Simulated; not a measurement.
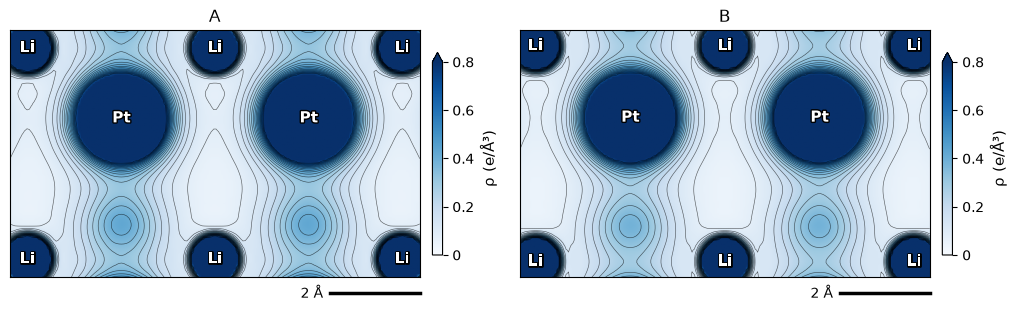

LiPt. The valence electron density of two cells that differ in size and shape, on the (110) plane of each (indices in the axes of the calculation cell), at one length scale and on one colour scale; one has 13.5 and the other 14.2 Å³ an atom.

Space group P-6m2; computed without spin polarisation.

Method: DFT, PBEsol, PAW with the program's default frozen-core files, scalar-relativistic.

In a PAW calculation such maps are meaningful between the atoms, not at the nuclei.

The larger cell:

```
Li Pt
1.0
     2.78256    0.00000    0.00000
    -1.39128    2.40977    0.00000
     0.00000    0.00000    4.22600
Li Pt
1 1
Direct
  0.00000 0.00000 0.50000
  0.66667 0.33333 0.00000
```

The smaller cell: a = 2.728 Å, b = 2.728 Å, c = 4.184 Å, α = 90.00°, β = 90.00°, γ = 120.00°.

> Which panel shows the smaller cell, and what does the compression change?

Panel A is the smaller cell, by 5 % in volume. From the larger cell to the smaller, Li–Pt goes from 2.65 to 2.62 Å, and the density at its midpoint from 0.27 to 0.29 e/Å³; the pressure goes from −7 to −0.8 GPa.

Time and hardware: of two timed runs behind this (inputs of 2 atoms), the shorter took 5.3 s of wall time and the longer 7.1 s, on one thread of Intel Xeon 6975P-C (Granite Rapids) or Intel Xeon Platinum 8488C (Sapphire Rapids). The hosts were shared, so the times are rough. The program was a development build.
